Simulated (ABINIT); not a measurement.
# Electronic-structure run of ScAl3 (part 3 of 4)

ScAl3 (Pm-3m, 4 atoms in the cell); Kohn-Sham DFT of a periodic cell, LDA, HGH LDA, no spin polarisation (ABINIT 10.8.3); cutoff 489.81 eV, 7×7×7 k-mesh, fermi-dirac of 0.05 eV. The structure derives from a Materials Project entry.

Geometry of the input (Å; fractional positions):
```
4.0878  0.0000  0.0000
0.0000  4.0878  0.0000
0.0000  0.0000  4.0878
Sc 0.0000  0.0000  0.0000
Al 0.5000  0.5000  0.0000
Al 0.0000  0.5000  0.5000
Al 0.5000  0.0000  0.5000
```

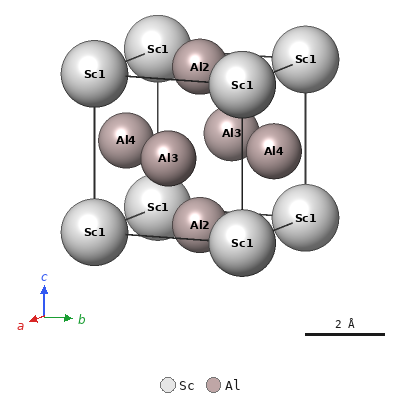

The structure (spheres-only view of the cell of the calculation, seen slightly off an axis; atoms are numbered from 1 in the order of the input).

The program's output, continued
```
  1.3103E-02  1.3748E-01  1.3748E-01  1.6430E-01  2.4634E-01  2.4634E-01
  3.1151E-01  3.8494E-01  3.9317E-01  3.9317E-01  4.5171E-01  4.5171E-01
  5.1108E-01  5.2972E-01  5.2972E-01  5.7054E-01
 Non-SCF case, kpt   37 (  0.32143  0.32143  0.32143), residuals and eigenvalues=
  5.88E-12  3.69E-12  8.17E-12  5.13E-12  4.59E-12  5.01E-12  7.94E-12  8.34E-12
  5.97E-12  6.92E-12  7.84E-12  7.30E-12  7.65E-12  8.05E-12  8.72E-11  1.35E-08
  3.1849E-02  1.3399E-01  1.3399E-01  1.6260E-01  2.3223E-01  2.3223E-01
  2.8103E-01  3.8461E-01  4.0148E-01  4.0148E-01  4.5148E-01  4.5148E-01
  4.9026E-01  5.5145E-01  5.5145E-01  5.8879E-01
 Non-SCF case, kpt   38 (  0.35714  0.35714  0.35714), residuals and eigenvalues=
  4.99E-12  6.67E-12  4.34E-12  6.58E-12  6.70E-12  6.03E-12  7.80E-12  2.56E-12
  5.88E-12  3.76E-12  4.08E-12  2.00E-12  6.66E-12  3.42E-11  5.96E-10  1.48E-09
  5.1852E-02  1.3182E-01  1.3182E-01  1.6304E-01  2.1965E-01  2.1965E-01
  2.5263E-01  3.7865E-01  4.0604E-01  4.0604E-01  4.5144E-01  4.5144E-01
  4.7121E-01  5.8011E-01  5.8011E-01  6.0919E-01
 Non-SCF case, kpt   39 (  0.39286  0.39286  0.39286), residuals and eigenvalues=
  4.64E-12  3.36E-12  4.69E-12  4.93E-12  3.16E-12  8.08E-12  2.91E-12  4.65E-12
  4.75E-12  3.87E-12  9.39E-12  5.54E-12  9.77E-12  6.51E-11  9.35E-10  1.54E-09
  7.2746E-02  1.3076E-01  1.3076E-01  1.6456E-01  2.0911E-01  2.0911E-01
  2.2724E-01  3.6668E-01  4.0834E-01  4.0834E-01  4.5226E-01  4.5226E-01
  4.6016E-01  6.1329E-01  6.1329E-01  6.3169E-01
 Non-SCF case, kpt   40 (  0.42857  0.42857  0.42857), residuals and eigenvalues=
  7.44E-12  2.88E-12  3.58E-12  6.61E-12  6.75E-12  2.14E-12  7.22E-12  9.06E-12
  3.40E-12  2.58E-12  5.09E-12  6.94E-12  8.99E-12  1.89E-08  8.17E-08  4.55E-08
  9.4076E-02  1.3042E-01  1.3042E-01  1.6404E-01  2.0101E-01  2.0101E-01
  2.0693E-01  3.5211E-01  4.0885E-01  4.0885E-01  4.5261E-01  4.5261E-01
  4.5580E-01  6.4877E-01  6.4877E-01  6.5615E-01
 Non-SCF case, kpt   41 (  0.46429  0.46429  0.46429), residuals and eigenvalues=
  5.19E-12  3.58E-12  4.75E-12  5.01E-12  4.58E-12  7.00E-12  8.49E-12  5.44E-12
  2.36E-12  3.23E-12  7.77E-12  2.36E-12  6.20E-12  3.89E-06  5.33E-06  9.47E-06
  1.1512E-01  1.3050E-01  1.3050E-01  1.5550E-01  1.9588E-01  1.9588E-01
  1.9627E-01  3.4044E-01  4.0917E-01  4.0917E-01  4.5351E-01  4.5351E-01
  4.5406E-01  6.8220E-01  6.8317E-01  6.8319E-01
 Non-SCF case, kpt   42 (  0.50000  0.50000  0.50000), residuals and eigenvalues=
  1.47E-12  9.69E-12  5.46E-12  4.74E-12  9.10E-13  7.41E-12  5.19E-12  5.32E-12
  3.20E-12  7.16E-12  4.22E-12  6.98E-12  5.82E-11  5.91E-06  3.42E-05  1.50E-04
  1.3065E-01  1.3065E-01  1.3065E-01  1.4320E-01  1.9411E-01  1.9411E-01
  1.9411E-01  3.3600E-01  4.0985E-01  4.0985E-01  4.5460E-01  4.5460E-01
  4.5460E-01  7.0235E-01  7.0395E-01  7.0429E-01
 Non-SCF case, kpt   43 (  0.45455  0.50000  0.45455), residuals and eigenvalues=
  2.96E-12  3.78E-12  7.60E-12  3.78E-12  2.60E-12  6.24E-12  7.89E-12  4.27E-12
  8.45E-12  7.35E-12  7.18E-12  2.57E-12  5.12E-12  1.39E-05  1.98E-05  5.75E-05
  1.1514E-01  1.2781E-01  1.3186E-01  1.5677E-01  1.9476E-01  1.9480E-01
  1.9872E-01  3.4078E-01  4.0900E-01  4.0909E-01  4.5345E-01  4.5352E-01
  4.5404E-01  6.7674E-01  6.8300E-01  6.9157E-01
 Non-SCF case, kpt   44 (  0.40909  0.50000  0.40909), residuals and eigenvalues=
  6.05E-12  4.69E-12  4.50E-12  5.27E-12  7.56E-12  7.66E-12  1.88E-12  4.15E-12
  5.90E-12  3.36E-12  4.95E-12  6.97E-12  2.16E-12  1.69E-07  4.32E-07  1.69E-06
  9.5399E-02  1.1986E-01  1.3557E-01  1.6992E-01  1.9686E-01  1.9764E-01
  2.1361E-01  3.5321E-01  4.0865E-01  4.0933E-01  4.5157E-01  4.5363E-01
  4.5540E-01  6.3754E-01  6.5309E-01  6.6203E-01
 Non-SCF case, kpt   45 (  0.36364  0.50000  0.36364), residuals and eigenvalues=
  6.14E-12  6.57E-12  6.24E-12  5.50E-12  6.33E-12  7.77E-12  4.93E-12  3.93E-12
  6.03E-12  7.27E-12  8.70E-12  6.26E-12  8.33E-12  1.46E-09  6.62E-08  3.40E-07
  7.6860E-02  1.0810E-01  1.4182E-01  1.7882E-01  2.0031E-01  2.0396E-01
  2.3695E-01  3.6839E-01  4.0855E-01  4.0953E-01  4.4917E-01  4.5463E-01
  4.6003E-01  5.9736E-01  6.2377E-01  6.3004E-01
 Non-SCF case, kpt   46 (  0.31818  0.50000  0.31818), residuals and eigenvalues=
  6.32E-12  3.99E-12  9.36E-12  1.98E-12  3.03E-12  2.69E-12  6.36E-12  2.70E-12
  3.86E-12  5.46E-12  8.66E-12  7.44E-12  8.80E-12  4.09E-12  2.04E-08  7.51E-08
  6.0067E-02  9.4457E-02  1.5045E-01  1.8667E-01  2.0512E-01  2.1414E-01
  2.6418E-01  3.8047E-01  4.0722E-01  4.0811E-01  4.4495E-01  4.5324E-01
  4.7237E-01  5.5870E-01  5.9808E-01  5.9943E-01
 Non-SCF case, kpt   47 (  0.27273  0.50000  0.27273), residuals and eigenvalues=
  5.90E-12  8.80E-12  9.95E-12  5.52E-12  9.35E-12  8.12E-12  7.55E-12  6.92E-12
  5.11E-12  7.65E-12  5.99E-12  7.27E-12  2.27E-12  3.45E-12  1.00E-08  5.55E-09
  4.5327E-02  8.0593E-02  1.6147E-01  1.9502E-01  2.1136E-01  2.2789E-01
  2.9301E-01  3.8661E-01  4.0364E-01  4.0714E-01  4.3890E-01  4.5153E-01
  4.9380E-01  5.2340E-01  5.7383E-01  5.7862E-01
 Non-SCF case, kpt   48 (  0.22727  0.50000  0.22727), residuals and eigenvalues=
  9.31E-12  2.43E-12  4.39E-12  5.00E-12  2.14E-12  6.97E-12  8.18E-12  2.42E-12
  4.95E-12  8.40E-12  4.66E-12  5.20E-12  1.78E-11  1.15E-09  9.34E-08  6.09E-08
  3.2730E-02  6.7662E-02  1.7465E-01  2.0424E-01  2.1884E-01  2.4473E-01
  3.2103E-01  3.8798E-01  3.9543E-01  4.0448E-01  4.2817E-01  4.4731E-01
  4.9417E-01  5.2065E-01  5.5584E-01  5.6635E-01
 Non-SCF case, kpt   49 (  0.18182  0.50000  0.18182), residuals and eigenvalues=
  8.41E-12  5.52E-12  5.04E-12  6.57E-12  5.32E-12  4.10E-12  5.23E-12  8.76E-12
  6.99E-12  7.09E-12  5.87E-12  2.80E-12  5.72E-10  1.15E-08  2.29E-07  9.19E-06
  2.2361E-02  5.6404E-02  1.8975E-01  2.1425E-01  2.2745E-01  2.6430E-01
  3.4533E-01  3.8385E-01  3.8733E-01  4.0097E-01  4.1045E-01  4.4195E-01
  4.7437E-01  5.4254E-01  5.4809E-01  5.6186E-01
 Non-SCF case, kpt   50 (  0.13636  0.50000  0.13636), residuals and eigenvalues=
  9.87E-12  9.95E-12  4.69E-12  3.99E-12  7.23E-12  5.56E-12  2.57E-12  7.69E-12
  7.53E-12  3.10E-12  9.48E-12  8.77E-12  4.70E-11  5.92E-10  4.56E-07  4.25E-07
  1.4258E-02  4.7281E-02  2.0631E-01  2.2455E-01  2.3680E-01  2.8580E-01
  3.6061E-01  3.7007E-01  3.8495E-01  3.8705E-01  3.9690E-01  4.3982E-01
  4.6374E-01  5.3704E-01  5.5044E-01  5.6329E-01
 Non-SCF case, kpt   51 (  0.09091  0.50000  0.09091), residuals and eigenvalues=
  5.91E-12  6.51E-12  7.00E-12  5.21E-12  8.20E-12  2.11E-12  2.35E-12  2.41E-12
  3.27E-12  6.77E-12  4.22E-12  8.01E-12  8.05E-12  3.35E-11  4.72E-07  2.29E-05
  8.4487E-03  4.0584E-02  2.2314E-01  2.3403E-01  2.4583E-01  3.0816E-01
  3.5635E-01  3.6289E-01  3.6338E-01  3.8001E-01  3.9269E-01  4.4457E-01
  4.5805E-01  5.1572E-01  5.6039E-01  5.6755E-01
 Non-SCF case, kpt   52 (  0.04545  0.50000  0.04545), residuals and eigenvalues=
  9.03E-12  3.63E-12  7.93E-12  5.31E-12  3.18E-12  9.89E-12  9.03E-12  8.97E-12
  4.81E-12  4.10E-12  2.12E-12  3.27E-12  8.11E-12  8.49E-12  7.88E-06  5.43E-08
  4.9568E-03  3.6504E-02  2.3768E-01  2.4129E-01  2.5335E-01  3.2947E-01
  3.4340E-01  3.4593E-01  3.6009E-01  3.7177E-01  3.9046E-01  4.5166E-01
  4.5545E-01  4.9842E-01  5.7299E-01  5.7492E-01
 Non-SCF case, kpt   53 (  0.00000  0.50000  0.00000), residuals and eigenvalues=
  2.86E-12  7.29E-12  6.23E-12  3.64E-12  2.84E-12  1.83E-12  4.43E-12  9.19E-12
  4.10E-12  3.52E-12  4.25E-12  2.46E-12  9.31E-11  8.56E-12  3.77E-05  5.63E-07
  3.7911E-03  3.5131E-02  2.4392E-01  2.4392E-01  2.5623E-01  3.3530E-01
  3.4186E-01  3.4186E-01  3.5800E-01  3.6335E-01  3.8942E-01  4.5419E-01
  4.5419E-01  4.9188E-01  5.7498E-01  5.8283E-01

--- !ResultsGS
iteration_state: {dtset: 2, }
comment   : Summary of ground state results
lattice_vectors:
- [  7.7248349,   0.0000000,   0.0000000, ]
- [  0.0000000,   7.7248349,   0.0000000, ]
- [  0.0000000,   0.0000000,   7.7248349, ]
lattice_lengths: [   7.72483,    7.72483,    7.72483, ]
lattice_angles: [ 90.000,  90.000,  90.000, ] # degrees, (23, 13, 12)
lattice_volume:   4.6096464E+02
convergence: {deltae:  0.000E+00, res2:  0.000E+00, residm:  9.951E-12, diffor:  0.000E+00, }
etotal    :  -8.14256273E+00
entropy   :   0.00000000E+00
fermie    :   3.03443748E-01
cartesian_stress_tensor: null
pressure_GPa: null
xred      :
- [  0.0000E+00,   0.0000E+00,   0.0000E+00, Sc]
- [  5.0000E-01,   5.0000E-01,   0.0000E+00, Al]
- [  0.0000E+00,   5.0000E-01,   5.0000E-01, Al]
- [  5.0000E-01,   0.0000E+00,   5.0000E-01, Al]
cartesian_forces: null
force_length_stats: {min: null, max: null, mean: null, }
...

 Integrated electronic density in atomic spheres:
 ------------------------------------------------
 Atom  Sphere_radius  Integrated_density
    1        2.00000          0.96186329
    2        2.00000          0.89618875
    3        2.00000          0.89618875
    4        2.00000          0.89618875
================================================================================

 ----iterations are completed or convergence reached----

 Mean square residual over all n,k,spin=   56.483E-13; max=  99.510E-13
 reduced coordinates (array xred) for    4 atoms
       0.000000000000      0.000000000000      0.000000000000
       0.500000000000      0.500000000000      0.000000000000
       0.000000000000      0.500000000000      0.500000000000
       0.500000000000      0.000000000000      0.500000000000

 cartesian coordinates (angstrom) at end:
    1      0.00000000000000     0.00000000000000     0.00000000000000
    2      2.04390328500000     2.04390328500000     0.00000000000000
    3      0.00000000000000     2.04390328500000     2.04390328500000
    4      2.04390328500000     0.00000000000000     2.04390328500000
 length scales=  1.889726125908  1.889726125908  1.889726125908 bohr
              =  1.000000000000  1.000000000000  1.000000000000 angstroms
 Eigenvalues (hartree) for nkpt=  53  k points:
 kpt#   1, nband= 16, wtk=  1.00000, kpt=  0.0000  0.0000  0.0000 (reduced coord)
  -0.06371    0.21215    0.21215    0.23805    0.23805    0.23805    0.35208    0.35208
   0.35208    0.35343    0.48309    0.48309    0.50178    0.50178    0.50178    0.60853
 kpt#   2, nband= 16, wtk=  1.00000, kpt=  0.0000  0.0625  0.0000 (reduced coord)
  -0.06242    0.19656    0.21323    0.23829    0.23829    0.25011    0.35188    0.35188
   0.35260    0.35921    0.46650    0.48553    0.50321    0.50321    0.51629    0.58729
 kpt#   3, nband= 16, wtk=  1.00000, kpt=  0.0000  0.1250  0.0000 (reduced coord)
  -0.05855    0.17071    0.21653    0.23898    0.23898    0.26652    0.35035    0.35035
   0.35441    0.37447    0.44249    0.49173    0.50550    0.50550    0.53447    0.56744
 kpt#   4, nband= 16, wtk=  1.00000, kpt=  0.0000  0.1875  0.0000 (reduced coord)
  -0.05214    0.14324    0.22171    0.23998    0.23998    0.28144    0.34757    0.34757
   0.35615    0.39357    0.41784    0.50193    0.50193    0.50201    0.55173    0.55676
 kpt#   5, nband= 16, wtk=  1.00000, kpt=  0.0000  0.2500  0.0000 (reduced coord)
  -0.04327    0.11617    0.22865    0.24112    0.24112    0.29666    0.34499    0.34499
   0.35835    0.39417    0.40971    0.49014    0.49014    0.52057    0.53140    0.56484
 kpt#   6, nband= 16, wtk=  1.00000, kpt=  0.0000  0.3125  0.0000 (reduced coord)
  -0.03207    0.09032    0.23690    0.24220    0.24220    0.31286    0.34314    0.34314
   0.36048    0.37241    0.41655    0.47626    0.47626    0.51087    0.54819    0.56742
 kpt#   7, nband= 16, wtk=  1.00000, kpt=  0.0000  0.3750  0.0000 (reduced coord)
  -0.01886    0.06643    0.24305    0.24305    0.24574    0.33019    0.34218    0.34218
   0.35384    0.36216    0.41136    0.46445    0.46445    0.49844    0.57177    0.58190
 kpt#   8, nband= 16, wtk=  1.00000, kpt=  0.0000  0.4375  0.0000 (reduced coord)
  -0.00478    0.04588    0.24382    0.24382    0.25318    0.34043    0.34192    0.34192
   0.34777    0.36370    0.39891    0.45728    0.45728    0.49320    0.57488    0.58440
 kpt#   9, nband= 16, wtk=  1.00000, kpt=  0.0000  0.5000  0.0000 (reduced coord)
   0.00379    0.03513    0.24392    0.24392    0.25623    0.33530    0.34186    0.34186
   0.35800    0.36335    0.38942    0.45419    0.45419    0.49188    0.57498    0.58283
 kpt#  10, nband= 16, wtk=  1.00000, kpt=  0.0625  0.5000  0.0000 (reduced coord)
   0.00489    0.03643    0.23476    0.24500    0.25315    0.33450    0.34000    0.34197
   0.36066    0.37303    0.39020    0.45070    0.45643    0.49781    0.57279    0.57594
 kpt#  11, nband= 16, wtk=  1.00000, kpt=  0.1250  0.5000  0.0000 (reduced coord)
   0.00819    0.04030    0.21405    0.24398    0.24797    0.32297    0.33750    0.35000
   0.37265    0.38941    0.39187    0.43985    0.46318    0.51034    0.56493    0.57039
 kpt#  12, nband= 16, wtk=  1.00000, kpt=  0.1875  0.5000  0.0000 (reduced coord)
   0.01364    0.04665    0.18982    0.22879    0.25275    0.31223    0.33861    0.35302
   0.38954    0.39357    0.40803    0.42391    0.47713    0.51405    0.55669    0.58050
 kpt#  13, nband= 16, wtk=  1.00000, kpt=  0.2500  0.5000  0.0000 (reduced coord)
   0.02118    0.05535    0.16543    0.20958    0.25924    0.30308    0.34437    0.35441
   0.39533    0.40341    0.40559    0.42791    0.49847    0.50184    0.55129    0.56922
 kpt#  14, nband= 16, wtk=  1.00000, kpt=  0.3125  0.5000  0.0000 (reduced coord)
   0.03066    0.06608    0.14229    0.18897    0.26722    0.29602    0.35453    0.35526
   0.38719    0.39744    0.41436    0.44880    0.48281    0.51564    0.54837    0.56514
 kpt#  15, nband= 16, wtk=  1.00000, kpt=  0.3750  0.5000  0.0000 (reduced coord)
   0.04168    0.07821    0.12126    0.16893    0.27574    0.29057    0.35564    0.36714
   0.37048    0.39945    0.42332    0.46180    0.46952    0.51235    0.54664    0.57756
 kpt#  16, nband= 16, wtk=  1.00000, kpt=  0.4375  0.5000  0.0000 (reduced coord)
   0.05294    0.08993    0.10392    0.15220    0.28316    0.28744    0.35585    0.35792
   0.37982    0.40167    0.43025    0.44271    0.48889    0.50348    0.54580    0.55619
 kpt#  17, nband= 16, wtk=  1.00000, kpt=  0.5000  0.5000  0.0000 (reduced coord)
   0.05911    0.09576    0.09576    0.14467    0.28653    0.28653    0.35299    0.35632
   0.38624    0.40402    0.43309    0.43309    0.49898    0.50024    0.54601    0.54601
 kpt#  18, nband= 16, wtk=  1.00000, kpt=  0.4545  0.4545  0.0000 (reduced coord)
   0.05191    0.09686    0.09748    0.15296    0.28316    0.28731    0.35548    0.35822
   0.38024    0.40047    0.43650    0.43733    0.48854    0.50398    0.54494    0.55745
 kpt#  19, nband= 16, wtk=  1.00000, kpt=  0.4091  0.4091  0.0000 (reduced coord)
   0.03604    0.10015    0.10207    0.17268    0.27585    0.29023    0.34957    0.37163
   0.37471    0.39338    0.44076    0.44689    0.46956    0.51647    0.54330    0.58794
 kpt#  20, nband= 16, wtk=  1.00000, kpt=  0.3636  0.3636  0.0000 (reduced coord)
   0.01790    0.10563    0.10924    0.19712    0.26736    0.29472    0.33536    0.37929
   0.38426    0.38951    0.44169    0.45024    0.45784    0.53266    0.54000    0.55818
 kpt#  21, nband= 16, wtk=  1.00000, kpt=  0.3182  0.3182  0.0000 (reduced coord)
   0.00018    0.11327    0.11897    0.22236    0.25949    0.30102    0.32039    0.37328
   0.38951    0.40725    0.43556    0.44053    0.46721    0.53482    0.53603    0.54163
 kpt#  22, nband= 16, wtk=  1.00000, kpt=  0.2727  0.2727  0.0000 (reduced coord)
  -0.01603    0.12305    0.13108    0.24412    0.25275    0.30877    0.30964    0.35950
   0.40169    0.40575    0.43850    0.44393    0.47069    0.52432    0.52842    0.53122
 kpt#  23, nband= 16, wtk=  1.00000, kpt=  0.2273  0.2273  0.0000 (reduced coord)
  -0.03022    0.13492    0.14535    0.24737    0.25549    0.30989    0.31771    0.34185
   0.39186    0.41316    0.43660    0.46804    0.46814    0.50677    0.52572    0.52647
 kpt#  24, nband= 16, wtk=  1.00000, kpt=  0.1818  0.1818  0.0000 (reduced coord)
  -0.04209    0.14881    0.16131    0.24346    0.25427    0.32069    0.32181    0.32720
   0.37860    0.41631    0.43343    0.46576    0.49560    0.49978    0.51971    0.53122
 kpt#  25, nband= 16, wtk=  1.00000, kpt=  0.1364  0.1364  0.0000 (reduced coord)
  -0.05148    0.16462    0.17814    0.24081    0.24851    0.29755    0.33572    0.33642
   0.36777    0.39965    0.43948    0.46712    0.51207    0.51342    0.52463    0.52934
 kpt#  26, nband= 16, wtk=  1.00000, kpt=  0.0909  0.0909  0.0000 (reduced coord)
  -0.05825    0.18205    0.19439    0.23918    0.24306    0.27387    0.34471    0.34580
   0.35976    0.37753    0.45290    0.47196    0.50768    0.51987    0.52448    0.55470
 kpt#  27, nband= 16, wtk=  1.00000, kpt=  0.0455  0.0455  0.0000 (reduced coord)
  -0.06234    0.20027    0.20713    0.23831    0.23935    0.25156    0.35014    0.35104
   0.35454    0.36011    0.47008    0.47910    0.50337    0.50842    0.51447    0.58405
 kpt#  28, nband= 16, wtk=  1.00000, kpt=  0.0000  0.0000  0.0000 (reduced coord)
  -0.06371    0.21215    0.21215    0.23805    0.23805    0.23805    0.35208    0.35208
   0.35208    0.35343    0.48309    0.48309    0.50178    0.50178    0.50178    0.60853
 kpt#  29, nband= 16, wtk=  1.00000, kpt=  0.0357  0.0357  0.0357 (reduced coord)
  -0.06245    0.20427    0.20427    0.23353    0.24741    0.24741    0.35104    0.35104
   0.35352    0.36014    0.47485    0.47485    0.50286    0.51152    0.51152    0.57913
 kpt#  30, nband= 16, wtk=  1.00000, kpt=  0.0714  0.0714  0.0714 (reduced coord)
  -0.05865    0.19105    0.19105    0.22254    0.26411    0.26411    0.34651    0.34651
   0.35561    0.37779    0.46308    0.46308    0.50608    0.52349    0.52349    0.54161
 kpt#  31, nband= 16, wtk=  1.00000, kpt=  0.1071  0.1071  0.1071 (reduced coord)
  -0.05238    0.17832    0.17832    0.20925    0.28092    0.28092    0.34059    0.34059
   0.35893    0.40117    0.45460    0.45460    0.50433    0.51145    0.52691    0.52691
 kpt#  32, nband= 16, wtk=  1.00000, kpt=  0.1429  0.1429  0.1429 (reduced coord)
```

Cost: the LDA band structure behind this (4 atoms in its input) took 26 s of wall time on one thread of Intel Xeon Platinum 8488C (Sapphire Rapids). Launch command: `abinit run.abi > log 2>&1`. The host was shared with other jobs, which can slow a run.
